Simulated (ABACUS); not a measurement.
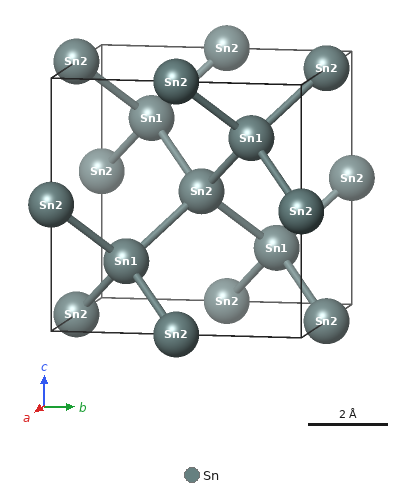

The structure (ball-and-stick view of the cell 4 times as large as that of the calculation, set on its symmetry axes, seen slightly off an axis; atoms are numbered from 1 in the order of the input). Near neighbours in the crystal (not all of them lie inside the picture): Sn has 4 Sn at 2.80 Å.

## Electronic-structure run, with input and output: Sn (part 1 of 3)

The run: band-structure run of Sn (2 atoms in the cell). Method and program: Kohn-Sham DFT of a periodic cell, PBE, spin-orbit coupling, PseudoDojo NC FR 0.4 PBE stringent, no spin polarisation (ABACUS 3.10.1).

The structure derives from an entry of the Crystallography Open Database.

Input file
```
INPUT_PARAMETERS
suffix              Sn
calculation         scf
basis_type          lcao
pseudo_dir          ./
orbital_dir         ./
symmetry            0
dft_functional      pbe
ecutwfc             103
pseudo_rcut         10
nspin               4
nbands              66
ks_solver           genelpa
smearing_method     fd
smearing_sigma      0.00367493
scf_thr             1e-07
scf_nmax            100
mixing_type         broyden
mixing_beta         0.4
cal_force           1
cal_stress          1
noncolin            0
lspinorb            1
out_mul             1
out_chg             1
```

File STRU
```
ATOMIC_SPECIES
Sn 118.7100 Sn.upf

NUMERICAL_ORBITAL
Sn_confined-atom_8au_3s3p2d.orb

LATTICE_CONSTANT
1.8897261246

LATTICE_VECTORS
0.0000000000 3.2333428000 3.2333428000
3.2333428000 0.0000000000 3.2333428000
3.2333428000 3.2333428000 0.0000000000

ATOMIC_POSITIONS
Direct

Sn
0.0
2
0.7500000000 0.7500000000 0.7500000000 1 1 1
0.5000000000 0.5000000000 0.5000000000 1 1 1
```

File KPT
```
K_POINTS
0
Gamma
4 4 4 0 0 0
```

Machine: 4 threads of AMD EPYC (Zen 3), 16 GiB of memory available, shared host.

Command:
```bash
OMP_NUM_THREADS=1 mpirun -np 4 abacus > log
```

Log
```
ABACUS v3.10.1

               Atomic-orbital Based Ab-initio Computation at UStc

 ------------------------------------------------------------------------------------

 READING GENERAL INFORMATION
                           global_out_dir = OUT.Sn/
                           global_in_card = INPUT
                               pseudo_dir = ./
                              orbital_dir = ./
                                    DSIZE = 4
                                    GSIZE = 1

 READING UNITCELL INFORMATION
                                    ntype = 1
                  lattice constant (Bohr) = 1.88973
              lattice constant (Angstrom) = 1

 READING ATOM TYPE 1
                               atom label = Sn
                      L=0, number of zeta = 3
                      L=1, number of zeta = 3
                      L=2, number of zeta = 2
             number of atom for this type = 2
               magnetization of element 1 = [ 0, 0, 0 ]

                        TOTAL ATOM NUMBER = 2
DIRECT COORDINATES
    atom                   x                   y                   z     mag                  vx                  vy                  vz
taud_Sn1            0.7500000000        0.7500000000        0.7500000000  0.0000        0.0000000000        0.0000000000        0.0000000000
taud_Sn2            0.5000000000        0.5000000000        0.5000000000  0.0000        0.0000000000        0.0000000000        0.0000000000

                          Volume (Bohr^3) = 456.228
                             Volume (A^3) = 67.6059

 Lattice vectors: (Cartesian coordinate: in unit of a_0)
                   +0            +3.23334            +3.23334
             +3.23334                  +0            +3.23334
             +3.23334            +3.23334                  +0
 Reciprocal vectors: (Cartesian coordinate: in unit of 2 pi/a_0)
            -0.154639           +0.154639           +0.154639
            +0.154639           -0.154639           +0.154639
            +0.154639           +0.154639           -0.154639
 The esolver type has been set to : ksdft_lcao

                PAO radial cut off (Bohr) = 10

 Read in pseudopotential file is Sn.upf
                     pseudopotential type = NC
          exchange-correlation functional = PBE
                 nonlocal core correction = 1
                        valence electrons = 22
                                     lmax = 2
                           number of zeta = 8
                     number of projectors = 10
                           L of projector = 0
                           L of projector = 0
                           L of projector = 1
                           L of projector = 1
                           L of projector = 1
                           L of projector = 1
                           L of projector = 2
                           L of projector = 2
                           L of projector = 2
                           L of projector = 2
     initial pseudo atomic orbital number = 52

 SETUP THE ELECTRONS NUMBER
            electron number of element Sn = 22
      total electron number of element Sn = 44
            AUTOSET number of electrons:  = 44
                           occupied bands = 44
                                   NLOCAL = 88
                                   NBANDS = 66
                                   NBANDS = 66
                                   NLOCAL = 88

%%%%%%%%%%%%%%%%%%%%%%%%%%%%%%%%%%%%%%%%%%%%%%%%%%%%%%%%%%%%%%%%%%%%%%%%%%%%%%%%%%%%%%%%%%%%%%%%%%%%%%%%%%
 Warning: the number of valence electrons in pseudopotential > 4 for Sn: [Kr] 4d10 5s2 5p2
 Pseudopotentials with additional electrons can yield (more) accurate outcomes, but may be less efficient.
 If you're confident that your chosen pseudopotential is appropriate, you can safely ignore this warning.
%%%%%%%%%%%%%%%%%%%%%%%%%%%%%%%%%%%%%%%%%%%%%%%%%%%%%%%%%%%%%%%%%%%%%%%%%%%%%%%%%%%%%%%%%%%%%%%%%%%%%%%%%%

 SETUP THE PLANE WAVE BASIS
 energy cutoff for charge/potential (unit:Ry) = 412
            fft grid for charge/potential = [ 60, 60, 60 ]
                        fft grid division = [ 3, 3, 3 ]
        big fft grid for charge/potential = [ 20, 20, 20 ]
                                     nbxx = 2000
                                     nrxx = 54000

 SETUP PLANE WAVES FOR CHARGE/POTENTIAL
                    number of plane waves = 64431
                         number of sticks = 2107

 PARALLEL PW FOR CHARGE/POTENTIAL
     PROC   COLUMNS(POT)             PW
        1            527          16110
        2            527          16108
        3            526          16105
        4            527          16108
 --------------- sum -------------------
        4           2107          64431
                            number of |g| = 521
                                  max |g| = 37.2088
                                  min |g| = 0.0717394

----------- Double Check Mixing Parameters Begin ------------
mixing_type: broyden
mixing_beta: 0.4
mixing_gg0: 1
mixing_gg0_min: 0.1
mixing_beta_mag: 1.6
mixing_gg0_mag: 0
mixing_ndim: 8
----------- Double Check Mixing Parameters End ------------

 SETUP K-POINTS
                                    nspin = 4
                   Input type of k points = Monkhorst-Pack(Gamma)
                                   nkstot = 64
K-POINTS DIRECT COORDINATES
 KPOINTS    DIRECT_X    DIRECT_Y    DIRECT_Z  WEIGHT
       1  0.00000000  0.00000000  0.00000000  0.0156
       2  0.25000000  0.00000000  0.00000000  0.0156
       3  0.50000000  0.00000000  0.00000000  0.0156
       4  0.75000000  0.00000000  0.00000000  0.0156
       5  0.00000000  0.25000000  0.00000000  0.0156
       6  0.25000000  0.25000000  0.00000000  0.0156
       7  0.50000000  0.25000000  0.00000000  0.0156
       8  0.75000000  0.25000000  0.00000000  0.0156
       9  0.00000000  0.50000000  0.00000000  0.0156
      10  0.25000000  0.50000000  0.00000000  0.0156
      11  0.50000000  0.50000000  0.00000000  0.0156
      12  0.75000000  0.50000000  0.00000000  0.0156
      13  0.00000000  0.75000000  0.00000000  0.0156
      14  0.25000000  0.75000000  0.00000000  0.0156
      15  0.50000000  0.75000000  0.00000000  0.0156
      16  0.75000000  0.75000000  0.00000000  0.0156
      17  0.00000000  0.00000000  0.25000000  0.0156
      18  0.25000000  0.00000000  0.25000000  0.0156
      19  0.50000000  0.00000000  0.25000000  0.0156
      20  0.75000000  0.00000000  0.25000000  0.0156
      21  0.00000000  0.25000000  0.25000000  0.0156
      22  0.25000000  0.25000000  0.25000000  0.0156
      23  0.50000000  0.25000000  0.25000000  0.0156
      24  0.75000000  0.25000000  0.25000000  0.0156
      25  0.00000000  0.50000000  0.25000000  0.0156
      26  0.25000000  0.50000000  0.25000000  0.0156
      27  0.50000000  0.50000000  0.25000000  0.0156
      28  0.75000000  0.50000000  0.25000000  0.0156
      29  0.00000000  0.75000000  0.25000000  0.0156
      30  0.25000000  0.75000000  0.25000000  0.0156
[... 34 further k points ...]

           k-point number in this process = 64
       minimum distributed K point number = 64

[... K-POINTS CARTESIAN COORDINATES: 64 rows ...]

[... K-POINTS DIRECT COORDINATES: 64 rows ...]

 SETUP PLANE WAVES FOR WAVE FUNCTIONS
     energy cutoff for wavefunc (unit:Ry) = 103
              fft grid for wave functions = [ 60, 60, 60 ]
                    number of plane waves = 9985
                         number of sticks = 613

 PARALLEL PW FOR WAVE FUNCTIONS
     PROC   COLUMNS(POT)             PW
        1            153           2497
        2            152           2496
        3            152           2496
        4            156           2496
 --------------- sum -------------------
        4            613           9985

 SET NONLOCAL PSEUDOPOTENTIAL PROJECTORS
 max number of nonlocal projetors among all species is 10

 -------------------------------------------
 SELF-CONSISTENT
 -------------------------------------------

 SETUP SEARCHING RADIUS FOR PROGRAM TO SEARCH ADJACENT ATOMS
                  longest orb rcut (Bohr) = 8
   longest nonlocal projector rcut (Bohr) = 1.54
                     search radius (Bohr) = 19.1
              searching radius is (Bohr)) = 19.1
         searching radius unit is (Bohr)) = 1.89
                         PeriodicBoundary = 1
                        Radius(unit:lat0) = 10.1
                                   glayer = [ 4, 4, 4 ]
                             glayer_minus = [ 3, 3, 3 ]

Find the coordinate range of the input atom(unit:lat0).
                                  min_tau = [ -16.2, -16.2, -16.2 ]
                                  max_tau = [ 24.3, 24.3, 24.3 ]
                                BoxNumber = [ 7, 7, 7 ]

 SETUP EXTENDED REAL SPACE GRID FOR GRID INTEGRATION
                          real space grid = [ 60, 60, 60 ]
                 big cell numbers in grid = [ 20, 20, 20 ]
             meshcell numbers in big cell = [ 3, 3, 3 ]
                        extended fft grid = [ 23, 23, 23 ]
                dimension of extened grid = [ 67, 67, 67 ]
                            UnitCellTotal = 125
              Atom number in sub-FFT-grid = 2
    Local orbitals number in sub-FFT-grid = 88
                                ParaV.nnr = 95832
                                 init_chg = atomic

 LCAO ALGORITHM --------------- ION=   1  ELEC=   1--------------------------------
total magnetism (Bohr mag/cell)	1.53392e-15	-2.26494e-15	1.52921e-15
       absolute magnetism (Bohr mag/cell) = 6.8176e-15

 Density error is 0.0225653330994
----------------------------------------------------------
     Energy           Rydberg                 eV
----------------------------------------------------------
 E_KohnSham     -886.0693889691      -12055.5925133585
 E_Harris       -886.2496374458      -12058.0449196964
 E_Fermi        0.7044868357         9.5850351315
----------------------------------------------------------

 LCAO ALGORITHM --------------- ION=   1  ELEC=   2--------------------------------
total magnetism (Bohr mag/cell)	3.26228e-16	1.92703e-15	1.47186e-15
       absolute magnetism (Bohr mag/cell) = 5.81433e-15

 Density error is 0.0143525856504
----------------------------------------------------------
     Energy           Rydberg                 eV
----------------------------------------------------------
 E_KohnSham     -886.0691382190      -12055.5891017286
 E_Harris       -885.8429932964      -12052.5122422068
 E_Fermi        0.7078213914         9.6304040894
----------------------------------------------------------

 LCAO ALGORITHM --------------- ION=   1  ELEC=   3--------------------------------
total magnetism (Bohr mag/cell)	6.13799e-16	3.0307e-15	9.70229e-16
       absolute magnetism (Bohr mag/cell) = 6.9739e-15

 Density error is 0.00199497056335
----------------------------------------------------------
     Energy           Rydberg                 eV
----------------------------------------------------------
 E_KohnSham     -886.0693980435      -12055.5926368217
 E_Harris       -885.6336191172      -12049.6635603550
 E_Fermi        0.7159301087         9.7407288482
----------------------------------------------------------

 LCAO ALGORITHM --------------- ION=   1  ELEC=   4--------------------------------
total magnetism (Bohr mag/cell)	3.2068e-15	-2.70416e-15	1.74479e-15
       absolute magnetism (Bohr mag/cell) = 7.77722e-15

 Density error is 0.000510855078064
----------------------------------------------------------
     Energy           Rydberg                 eV
----------------------------------------------------------
 E_KohnSham     -886.0694513618      -12055.5933622540
 E_Harris       -886.0154454383      -12054.8585739686
 E_Fermi        0.7187137214         9.7786018418
----------------------------------------------------------

 LCAO ALGORITHM --------------- ION=   1  ELEC=   5--------------------------------
total magnetism (Bohr mag/cell)	1.35941e-17	-2.10564e-16	1.42572e-15
       absolute magnetism (Bohr mag/cell) = 5.76716e-15

 Density error is 0.000133898332379
----------------------------------------------------------
     Energy           Rydberg                 eV
----------------------------------------------------------
 E_KohnSham     -886.0694541770      -12055.5934005570
 E_Harris       -886.0432918423      -12055.2374437323
 E_Fermi        0.7195197651         9.7895686294
----------------------------------------------------------

 LCAO ALGORITHM --------------- ION=   1  ELEC=   6--------------------------------
total magnetism (Bohr mag/cell)	-1.10921e-15	3.90848e-16	1.78456e-16
       absolute magnetism (Bohr mag/cell) = 6.4938e-15

 Density error is 2.45279076095e-05
----------------------------------------------------------
     Energy           Rydberg                 eV
----------------------------------------------------------
 E_KohnSham     -886.0694543570      -12055.5934030065
 E_Harris       -886.0653483631      -12055.5375380932
 E_Fermi        0.7197775044         9.7930753525
----------------------------------------------------------

 LCAO ALGORITHM --------------- ION=   1  ELEC=   7--------------------------------
total magnetism (Bohr mag/cell)	-4.77058e-15	1.06371e-15	9.73273e-16
       absolute magnetism (Bohr mag/cell) = 9.32833e-15

 Density error is 9.20398721479e-07
----------------------------------------------------------
     Energy           Rydberg                 eV
----------------------------------------------------------
 E_KohnSham     -886.0694543607      -12055.5934030560
 E_Harris       -886.0692823528      -12055.5910627686
 E_Fermi        0.7198175346         9.7936199910
----------------------------------------------------------

 LCAO ALGORITHM --------------- ION=   1  ELEC=   8--------------------------------
total magnetism (Bohr mag/cell)	-9.38932e-16	1.62582e-15	-5.4437e-16
       absolute magnetism (Bohr mag/cell) = 6.24807e-15

 Density error is 6.69047832019e-07
----------------------------------------------------------
     Energy           Rydberg                 eV
----------------------------------------------------------
 E_KohnSham     -886.0694543606      -12055.5934030557
 E_Harris       -886.0694894660      -12055.5938806881
 E_Fermi        0.7198174434         9.7936187506
----------------------------------------------------------

 LCAO ALGORITHM --------------- ION=   1  ELEC=   9--------------------------------
total magnetism (Bohr mag/cell)	-5.2714e-17	2.66656e-15	1.70318e-15
       absolute magnetism (Bohr mag/cell) = 6.73414e-15

 Density error is 3.39240478554e-08
----------------------------------------------------------
     Energy           Rydberg                 eV
----------------------------------------------------------
 E_KohnSham     -886.0694543607      -12055.5934030564
 E_KS(sigma->0) -886.0693218976      -12055.5916008033
 E_Harris       -886.0694539665      -12055.5933976925
 E_band         -116.1569841820      -1580.3968473709
 E_one_elec     -686.1337383424      -9335.3284314974
 E_Hartree      334.8366033567       4555.6857046173
 E_xc           -108.0693088778      -1470.3583796605
 E_Ewald        -426.7027455710      -5805.5886920094
 E_entropy(-TS) -0.0002649262        -0.0036045063
 E_descf        0.0000000000         0.0000000000
 E_exx          0.0000000000         0.0000000000
 E_Fermi        0.7198182940         9.7936303235
----------------------------------------------------------

 charge density convergence is achieved
 final etot is -12055.593403 eV
 EFERMI = 9.7936303235 eV
```
